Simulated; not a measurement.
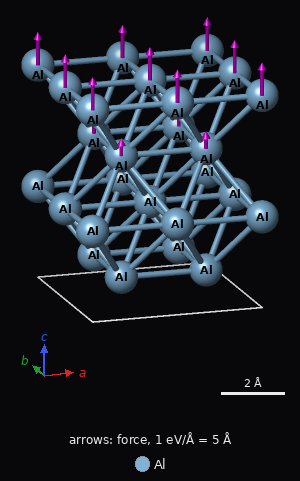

Starting geometry of a slab of composition Al (cut from the Fm-3m phase) with the computed forces as purple arrows. A ball-and-stick model of the cell of the calculation, outlined in the plane, without the vacuum, seen slightly off an axis.

Case: clean slab, lower half held. The slab is the (1 0 0) face of Al. 8 atoms are held fixed.

Theory: DFT PBE, scalar-relativistic, plane waves, PAW. Set-up: plane-wave cutoff 420 eV; k-point mesh 5 × 5 × 1; occupations gaussian; smearing width 0.1 eV; no spin polarisation; dipole correction; atoms relaxed in a fixed cell; force threshold 0.03 eV/Å; at most 70 steps.

> Is this structure relaxed? If not, where do the atoms go?

It isn't relaxed: the largest force vector, on Al atoms, is 0.22 eV/Å. The atoms end up moving mostly along the starting forces (cosine between the two patterns 1.00). The largest moves, 0.14 Å, are those of Al atoms. The cell stays as it was. Among the contacts that change: Al–Al 2.857 → 2.917 Å. The energy falls by 78.1 meV per cell of the calculation in 2 geometry steps. Largest force component left free by the constraints: 0.22 eV/Å at the start, 0.0073 eV/Å at the end. Cost: 16 s on 4 threads of Intel(R) Xeon(R) Platinum 8259CL CPU @ 2.50GHz (Skylake/Cascade Lake), with other jobs on the host, peak memory 1.1 GiB.
